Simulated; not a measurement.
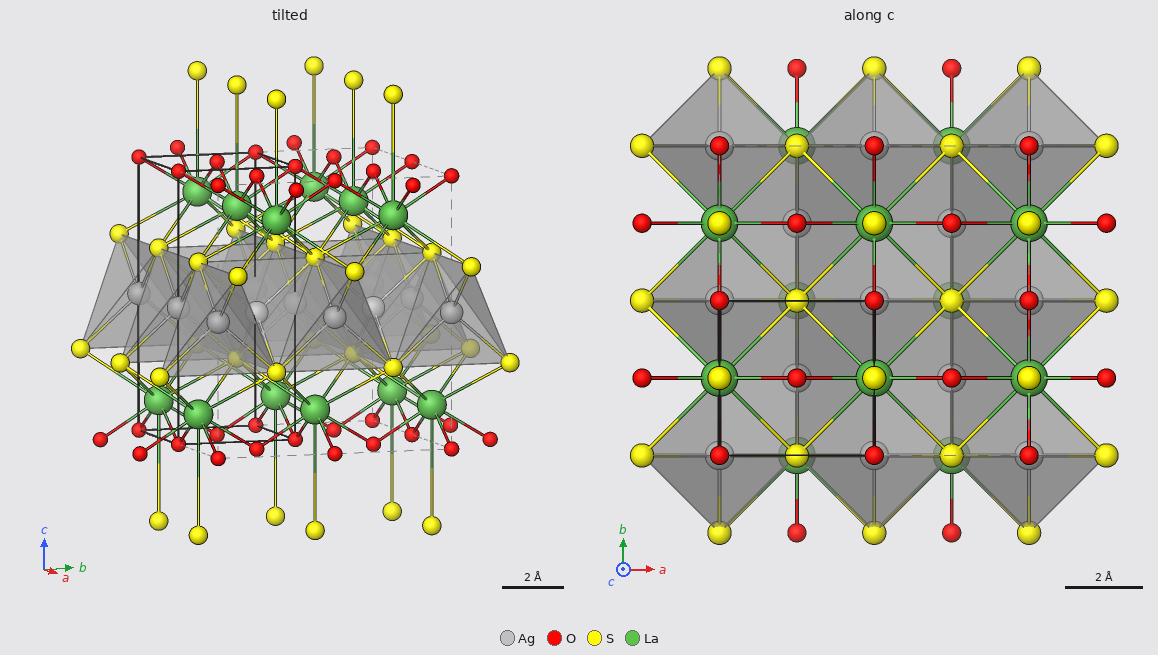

The figure gives a polyhedral picture of the atoms, viewed slightly off an axis and along the c axis. The solid frame is a single conventional unit cell within a 2×2×1 block. A few atoms beyond the faces are included. Cell: a = 4.050 Å, b = 4.050 Å, c = 9.039 Å, α = 90.00°, β = 90.00°, γ = 90.00°.

Notes on the structure:

The compound is LaAgSO. The symmetry is that of P4/nmm (No. 129), on a primitive tetragonal lattice. It has 8 atoms to the cell (2 La, 2 Ag, 2 S, 2 O).

It goes back to a structure as deposited in the Crystallography Open Database. Earlier steps of the study may have refined or changed the cell and positions. A calculation with the program used it as input.

Cost: the run behind this (8 atoms in its input) needed 4.3 s of wall time on 2 threads (processor not recorded). The program was a development build.
